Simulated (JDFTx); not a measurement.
# KBr (Fm-3m) in JDFTx: reference runs

Aim: a first look at KBr with PBEsol, on the cell as given.

Everything below comes from runs of JDFTx 1.7.0 (patched build). Logs are shortened: lines on timing, memory, paths and dates and some standing lists are left out, and cuts for length are marked. The log counts tension as positive stress, the text compression.

## (1) The crystal as given

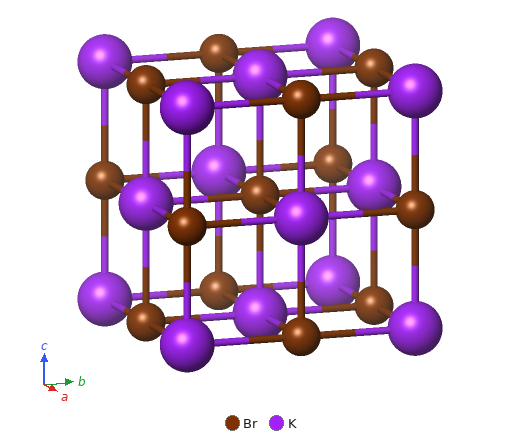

The structure, seen slightly off an axis (bromine brown, potassium purple).

## (2) Single point, PBEsol

File KBr.in:

```
lattice \
    0.0000000000     6.2360962113     6.2360962113 \
    6.2360962113     0.0000000000     6.2360962113 \
    6.2360962113     6.2360962113     0.0000000000
coords-type Lattice
ion Br     0.5000000000     0.5000000000     0.5000000000 1
ion K      0.0000000000     0.0000000000     0.0000000000 1

ion-species pseudo/Br.upf
ion-species pseudo/K.upf
elec-cutoff 37 296
elec-ex-corr gga-PBEsol
kpoint-folding 7 7 7
elec-smearing Fermi 0.0018374661
elec-n-bands 14
electronic-SCF nIterations 100 energyDiffThreshold 1e-09
electronic-minimize nIterations 30 energyDiffThreshold 1e-7
converge-empty-states yes
forces-output-coords Cartesian

dump-name run.$VAR
dump End Ecomponents EigStats BandEigs Kpoints Forces Stress
```

Potentials or basis: PseudoDojo-SR-PBEsol-0.4.1-standard with smoothed tails.

On the command line:

```console
jdftx -c 1 -i KBr.in -o KBr.out
```

Log:

```text
*************** JDFTx 1.7.0 (patched build) ***************

[... 9 lines left out ...]
---------- Initializing the Grid ----------
R =
[            0       6.2361       6.2361  ]
[       6.2361            0       6.2361  ]
[       6.2361       6.2361            0  ]
unit cell volume = 485.03
G =
[  -0.503776   0.503776   0.503776  ]
[   0.503776  -0.503776   0.503776  ]
[   0.503776   0.503776  -0.503776  ]
Minimum fftbox size, Smin = [  72  72  72  ]
Chosen fftbox size, S = [  72  72  72  ]

---------- Initializing tighter grid for wavefunction operations ----------
R =
[            0       6.2361       6.2361  ]
[       6.2361            0       6.2361  ]
[       6.2361       6.2361            0  ]
unit cell volume = 485.03
G =
[  -0.503776   0.503776   0.503776  ]
[   0.503776  -0.503776   0.503776  ]
[   0.503776   0.503776  -0.503776  ]
Minimum fftbox size, Smin = [  52  52  52  ]
Chosen fftbox size, S = [  54  54  54  ]

---------- Exchange Correlation functional ----------
Initalized PBEsol GGA exchange.
Initalized PBEsol GGA correlation.

---------- Setting up pseudopotentials ----------
Width of ionic core gaussian charges (only for fluid interactions / plotting) set to 0

Reading pseudopotential file 'pseudo/Br.upf':
  'Br' pseudopotential, 'PBESOL' functional
  Generated using ONCVPSP code by D. R. Hamann
  7 valence electrons, 2 orbitals, 6 projectors, 1001 radial grid points, with lMax = 2
    4S    l: 0   occupation:  2.0   eigenvalue: -0.739906
    4P    l: 1   occupation:  5.0   eigenvalue: -0.288675
  Core radius for overlap checks: 1.88 bohrs.

Reading pseudopotential file 'pseudo/K.upf':
  'K' pseudopotential, 'PBESOL' functional
  Generated using ONCVPSP code by D. R. Hamann
  9 valence electrons, 3 orbitals, 6 projectors, 1001 radial grid points, with lMax = 2
    3S    l: 0   occupation:  2.0   eigenvalue: -1.296039
    3P    l: 1   occupation:  6.0   eigenvalue: -0.690783
    4S    l: 0   occupation:  1.0   eigenvalue: -0.084574
  WARNING: large normalization error in atomic orbital 2s (integral: 0.981092).
  Core radius for overlap checks: 1.56 bohrs.

Initialized 2 species with 2 total atoms.

Folded 1 k-points by 7x7x7 to 343 k-points.

---------- Setting up k-points, bands, fillings ----------
Reduced to 20 k-points under symmetry.
Computing the number of bands and number of electrons
Calculating initial fillings.
nElectrons:  16.000000   nBands: 14   nStates: 20

----- Setting up reduced wavefunction bases (one per k-point) -----
average nbasis = 5214.633 , ideal nbasis = 5213.928

---------- Setting up ewald sum ----------
Optimum gaussian width for ewald sums = 2.832327 bohr.
Real space sum over 1331 unit cells with max indices [  5  5  5  ]
Reciprocal space sum over 2197 terms with max indices [  6  6  6  ]

---------- Allocating electronic variables ----------
Initializing wave functions:  linear combination of atomic orbitals
Note: number of bands (14) exceeds available atomic orbitals (9)
Br pseudo-atom occupations:   s ( 2 )  p ( 5 )
K pseudo-atom occupations:   s ( 2 1 )  p ( 6 )
	FillingsUpdate:  mu: +0.168314165  nElectrons: 16.000000
LCAOMinimize: Iter:   0  F: -42.0094052075950231  |grad|_K:  2.331e-03  alpha:  1.000e+00
	FillingsUpdate:  mu: +0.160730541  nElectrons: 16.000000
LCAOMinimize: Iter:   1  F: -42.0176598994921591  |grad|_K:  4.488e-05  alpha:  7.235e-01  linmin:  2.014e-01  cgtest: -8.154e-01
	FillingsUpdate:  mu: +0.160703808  nElectrons: 16.000000
[... 5 lines of inner loops ...]
LCAOMinimize: Iter:   4  F: -42.0176627545075618  |grad|_K:  3.534e-08  alpha:  9.719e-01  linmin: -1.518e-03  cgtest:  3.948e-03
	FillingsUpdate:  mu: +0.160821859  nElectrons: 16.000000
LCAOMinimize: Iter:   5  F: -42.0176627545099350  |grad|_K:  2.063e-09  alpha:  9.017e-01  linmin: -4.474e-03  cgtest:  1.884e-02
LCAOMinimize: Converged (|Delta F|<1.000000e-06 for 2 iters).

-------- Electronic minimization -----------
Will mix electronic density at each iteration.
	FillingsUpdate:  mu: +0.160821859  nElectrons: 16.000000
	FillingsUpdate:  mu: +0.148730030  nElectrons: 16.000000
SCF: Cycle:  0   F: -42.033343361121538   dF: -1.568e-02   |Residual|: 7.502e-02   |deigs|: 1.534e-01
	FillingsUpdate:  mu: +0.100000000  nElectrons: 16.000000
SCF: Cycle:  1   F: -42.043678159482454   dF: -1.033e-02   |Residual|: 2.391e-02   |deigs|: 2.004e-02
	FillingsUpdate:  mu: +0.100000000  nElectrons: 16.000000
SCF: Cycle:  2   F: -42.045335690226665   dF: -1.658e-03   |Residual|: 5.540e-03   |deigs|: 7.878e-03
	FillingsUpdate:  mu: +0.100000000  nElectrons: 16.000000
SCF: Cycle:  3   F: -42.045443696134299   dF: -1.080e-04   |Residual|: 8.723e-04   |deigs|: 2.697e-03
	FillingsUpdate:  mu: +0.100000000  nElectrons: 16.000000
SCF: Cycle:  4   F: -42.045468262250182   dF: -2.457e-05   |Residual|: 4.623e-04   |deigs|: 1.150e-03
	FillingsUpdate:  mu: +0.100000000  nElectrons: 16.000000
SCF: Cycle:  5   F: -42.045474292668835   dF: -6.030e-06   |Residual|: 1.181e-04   |deigs|: 4.969e-04
	FillingsUpdate:  mu: +0.100000000  nElectrons: 16.000000
SCF: Cycle:  6   F: -42.045476156944993   dF: -1.864e-06   |Residual|: 5.823e-05   |deigs|: 3.393e-04
	FillingsUpdate:  mu: +0.100000000  nElectrons: 16.000000
SCF: Cycle:  7   F: -42.045477355461045   dF: -1.199e-06   |Residual|: 3.014e-05   |deigs|: 3.960e-04
	FillingsUpdate:  mu: +0.100000000  nElectrons: 16.000000
SCF: Cycle:  8   F: -42.045477750053536   dF: -3.946e-07   |Residual|: 1.455e-05   |deigs|: 3.357e-04
	FillingsUpdate:  mu: +0.100000000  nElectrons: 16.000000
SCF: Cycle:  9   F: -42.045477988991266   dF: -2.389e-07   |Residual|: 6.674e-06   |deigs|: 3.889e-04
	FillingsUpdate:  mu: +0.100000000  nElectrons: 16.000000
SCF: Cycle: 10   F: -42.045478057341157   dF: -6.835e-08   |Residual|: 6.816e-06   |deigs|: 2.335e-04
	FillingsUpdate:  mu: +0.100000000  nElectrons: 16.000000
SCF: Cycle: 11   F: -42.045478106025570   dF: -4.868e-08   |Residual|: 3.761e-06   |deigs|: 8.716e-04
	FillingsUpdate:  mu: +0.100000000  nElectrons: 16.000000
SCF: Cycle: 12   F: -42.045478118464217   dF: -1.244e-08   |Residual|: 3.922e-06   |deigs|: 4.881e-04
	FillingsUpdate:  mu: +0.100000000  nElectrons: 16.000000
SCF: Cycle: 13   F: -42.045478126982800   dF: -8.519e-09   |Residual|: 1.711e-06   |deigs|: 5.789e-04
	FillingsUpdate:  mu: +0.100000000  nElectrons: 16.000000
SCF: Cycle: 14   F: -42.045478129615901   dF: -2.633e-09   |Residual|: 6.886e-07   |deigs|: 1.195e-04
	FillingsUpdate:  mu: +0.100000000  nElectrons: 16.000000
SCF: Cycle: 15   F: -42.045478131334818   dF: -1.719e-09   |Residual|: 9.147e-07   |deigs|: 9.251e-05
	FillingsUpdate:  mu: +0.100000000  nElectrons: 16.000000
SCF: Cycle: 16   F: -42.045478131858644   dF: -5.238e-10   |Residual|: 1.556e-07   |deigs|: 5.337e-05
	FillingsUpdate:  mu: +0.100000000  nElectrons: 16.000000
SCF: Cycle: 17   F: -42.045478132179241   dF: -3.206e-10   |Residual|: 3.044e-07   |deigs|: 7.111e-05
SCF: Converged (|Delta E|<1.000000e-09 for 2 iters).

Setting wave functions to eigenvectors of Hamiltonian
Converging empty states (this may take a while):
EmptyStates: None of the convergence criteria satisfied.
|deigs|: 5.459e-04

# Stress tensor in Cartesian coordinates [Eh/a0^3]:
[  1.16303e-05            0            0  ]
[            0  1.16303e-05            0  ]
[            0            0  1.16303e-05  ]

# Ionic positions in lattice coordinates:
ion Br   0.500000000000000   0.500000000000000   0.500000000000000 1
ion K   0.000000000000000   0.000000000000000   0.000000000000000 1

# Forces in Cartesian coordinates:
force Br   0.000000000000000   0.000000000000000   0.000000000000000 1
force K  -0.000000000000000  -0.000000000000000  -0.000000000000000 1

# Energy components:
   Eewald =      -29.3989375836096940
       EH =        9.6098133191132415
     Eloc =      -35.7048928132399723
      Enl =        6.4872757446833766
      Exc =      -11.5094889654268488
 Exc_core =        3.7952106179570562
       KE =       14.6755415483435954
-------------------------------------
     Etot =      -42.0454781321792410
       TS =        0.0000000000000000
-------------------------------------
        F =      -42.0454781321792410

IonicMinimize: Iter:   0  F: -42.045478132179241  |grad|_K:  2.492e-42
IonicMinimize: Converged (|grad|_K<1.000000e-04).

#--- Lowdin population analysis ---
# oxidation-state Br -0.657
# oxidation-state K +0.712

Dumping 'run.eigStats' ...
	eMin: -0.976947 at state 0 ( [ +0.000000 +0.000000 +0.000000 ] spin 0 )
	HOMO: +0.037769 at state 0 ( [ +0.000000 +0.000000 +0.000000 ] spin 0 )
	mu  : +0.100000
	LUMO: +0.195135 at state 0 ( [ +0.000000 +0.000000 +0.000000 ] spin 0 )
	eMax: +0.441797 at state 13 ( [ +0.000000 +0.285714 -0.285714 ] spin 0 )
	HOMO-LUMO gap: +0.157366
	Optical gap  : +0.157366 at state 0 ( [ +0.000000 +0.000000 +0.000000 ] spin 0 )
WARNING: the last solve of the electrons (or of bands or displaced states from it) ended unconverged.
Done!
[note: mu as printed may lie anywhere between the filled and the empty levels]
```

Wall time 2.5 min (1 thread of Intel Xeon Platinum 8259CL at 2.50GHz (Skylake/Cascade Lake), shared host); peak memory 0.19 GiB.

Results:

| Quantity | Value |
| --- | --- |
| Free energy | -1144.1157 eV |
| Pressure | -0.3 GPa |
| Band gap on the k mesh | 4.28 eV, direct |
| Loewdin charges | Br -0.66; K +0.71 e |

Levels at points of the mesh, in eV from the valence-band top:
| k point | band 4 | band 5 | band 6 | band 7 | band 8 | band 9 | band 10 | band 11 | band 12 | band 13 |
| --- | --- | --- | --- | --- | --- | --- | --- | --- | --- | --- |
| (0.00, 0.00, 0.00) | -11.16 | -11.16 | 0.00 | 0.00 | 0.00 | 4.28 | 7.54 | 7.54 | 7.54 | 8.37 |

Caveat: the empty levels aren't tightly converged.
